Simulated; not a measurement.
```xyz
8
Lattice="5.7690 0.0000 0.0000 0.0000 5.7690 0.0000 0.0000 0.0000 5.7690" Properties=species:S:1:pos:R:3 pbc="T T T"
Ho    2.8845    0.0000    0.0000
Ho    0.0000    2.8845    0.0000
Ho    0.0000    0.0000    2.8845
Ho    2.8845    2.8845    2.8845
As    0.0000    0.0000    0.0000
As    2.8845    2.8845    0.0000
As    2.8845    0.0000    2.8845
As    0.0000    2.8845    2.8845
```

Space group Fm-3m; computed without spin polarisation; no Hubbard U on the f states and no spin–orbit coupling.

These are results of an electronic-structure code, DFT, PBE, PAW, plane waves, scalar-relativistic, not measurements.

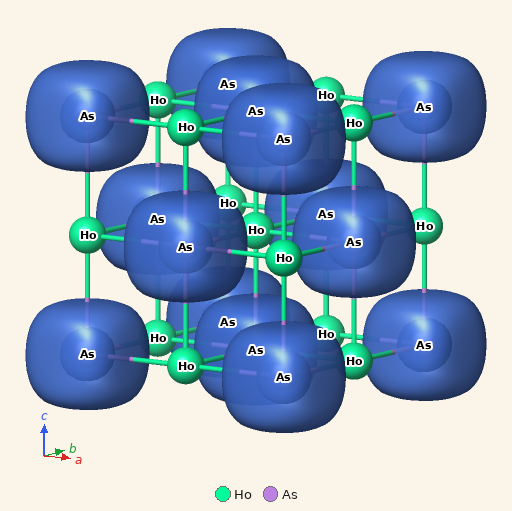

HoAs. Isosurface of the ELF at 0.55 (blue), seen at an oblique angle. Core shells and regions of very low density are left out. Sticks mark near contacts.

Identify the bonds, lone pairs and shells in this picture.

Answer. The surface consists of four regions wrapped around As (the valence shell of each), counted in one cell of 8 atoms. Regions shared between cells count once.

Values along some short contacts:
Ho–As (2.88 Å): the ELF is about 0.30 at the midpoint.

Does the calculation give a band gap?

Answer. It is gapless in this calculation (a metal or semimetal).

Time and hardware: the run behind this (2 atoms in its input) took 0.49 s of wall time on 2 threads of AMD EPYC 9R45 (Zen 5), with a peak memory of 0.41 GiB. The command was `dft run input.yaml --threads 2 --pin off --max-ram 5120MiB --backend cpu --events-out ev --progress --plain --runs-dir out`. The host was shared, so the time is rough. The program was a development build.
